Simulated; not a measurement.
The structure in question:

```yaml
crystal:
  lattice:
    - [5.39730, 0.00000, 0.00000]
    - [0.00000, 5.39730, 0.00000]
    - [0.00000, 0.00000, 5.39730]
  atoms:
    - { symbol: Zr, position: [0.00000, 0.00000, 0.00000] }
    - { symbol: S, position: [0.50000, 0.00000, 0.00000] }
    - { symbol: Zr, position: [0.00000, 0.50000, 0.50000] }
    - { symbol: S, position: [0.50000, 0.50000, 0.50000] }
    - { symbol: Zr, position: [0.50000, 0.00000, 0.50000] }
    - { symbol: S, position: [0.00000, 0.00000, 0.50000] }
    - { symbol: Zr, position: [0.50000, 0.50000, 0.00000] }
    - { symbol: S, position: [0.00000, 0.50000, 0.00000] }
```

Question: Say what kind of structure these coordinates give.

Answer: The material is ZrS. It belongs to space group Fm-3m (No. 225) and has a face-centred cubic lattice. The prototype is rock salt (NaCl type). Cell content 4 Zr, 4 S; Z = 4. The polyhedra are ZrS6 octahedra; they share corners and edges. Each Zr atom is coordinated by six S in an octahedral arrangement at 2.70 Å. The S atoms are each bonded to six Zr in an octahedral arrangement at 2.70 Å. Some metal-metal contacts may not be counted. The bonds build a three-dimensional framework.

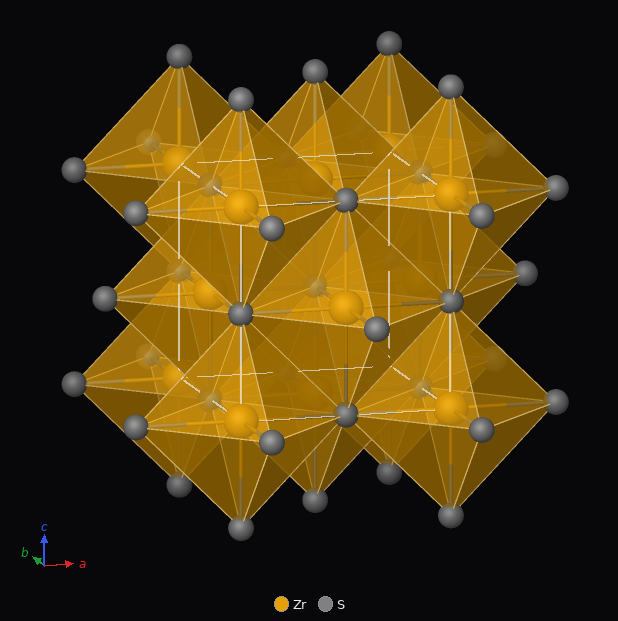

This polyhedral model is shown slightly off an axis. The edges of the conventional unit cell are marked. Some neighbours outside the box are added. Colours: zirconium orange, sulfur grey.

The cell started as a structure based on an entry of the Crystallography Open Database. The cell was then strained or its atoms displaced on purpose. It was the input of a calculation with the program.

At this level of theory the cell isn't at rest (stretched, at -10 GPa), so its distances can differ from those at equilibrium, the more so the softer the solid.

Cost: the PBE single point behind this (2 atoms in its input) took 2.9 s on one thread of AMD EPYC 7B13 (Zen 3), with a peak memory of 0.39 GiB. Command: `dft run input.yaml --threads 1 --pin off --max-ram 2560MiB --backend cpu --events-out ev --progress --plain --runs-dir out`. The host was shared, and the program was a development build.
